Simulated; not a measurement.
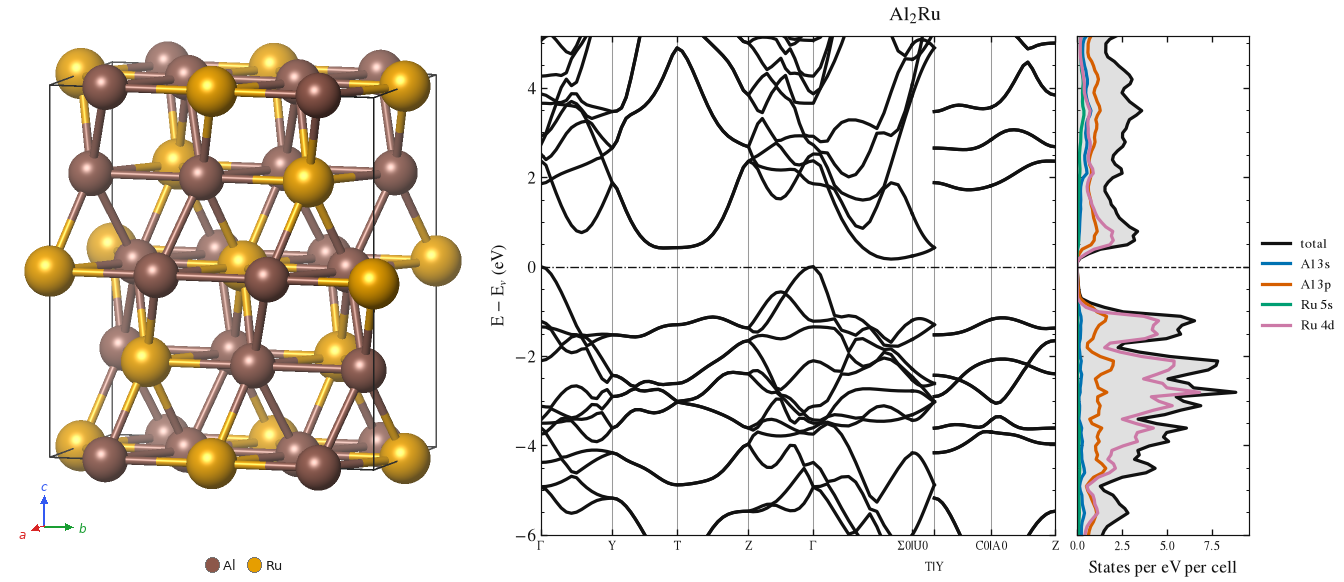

Band structure and density of states, beside the structure. Energies are counted from the top of the valence band. The partial curves are projected on Löwdin-orthogonalised atomic shells.

System: Al2Ru, space group Fddd (No. 70), 6 atoms in the cell; a = 5.93 Å, b = 4.98 Å, c = 4.63 Å, α = 76.11°, β = 54.61°, γ = 49.28°.

Method: DFT r2SCAN, scalar-relativistic, plane waves, PAW, no spin polarisation, 10×10×10 k mesh, 500 eV cutoff, Gaussian smearing of 0.01 eV.

Question: What does the band structure say about the gap?

Answer: The bands leave a gap. The gap along this path is 0.17 eV and indirect, from the valence-band top at Γ to the conduction-band bottom between Γ and Σ0; the smallest direct gap is 1.43 eV, between U0 and T.

Question: What is the character of the states on either side of the gap?

Answer: By projected weight, the top eV of the valence band is Al 3p (65 %) and Ru 4d (25 %); the bottom eV of the conduction band is Ru 4d (60 %) and Al 3p (35 %).

Question: What are the direct gaps at T, Γ and Y?

Answer: The direct gaps are 1.72 eV at T, 1.85 eV at Γ and 3.41 eV at Y.

Question: How many bands meet at the valence-band top?

Answer: The top valence level at Γ is a single band, not degenerate (spin aside).

Cost: a run of the r2SCAN single point behind this (6 atoms in its input) took 2.4 min on one thread of Intel Xeon 6975P-C (Granite Rapids), with a peak memory of 1.4 GiB. Command: `dft run input.yaml --threads 1 --pin off --max-ram 2560MiB --backend cpu --events-out ev --progress --plain --runs-dir out`. The host was shared, and the program was a development build.
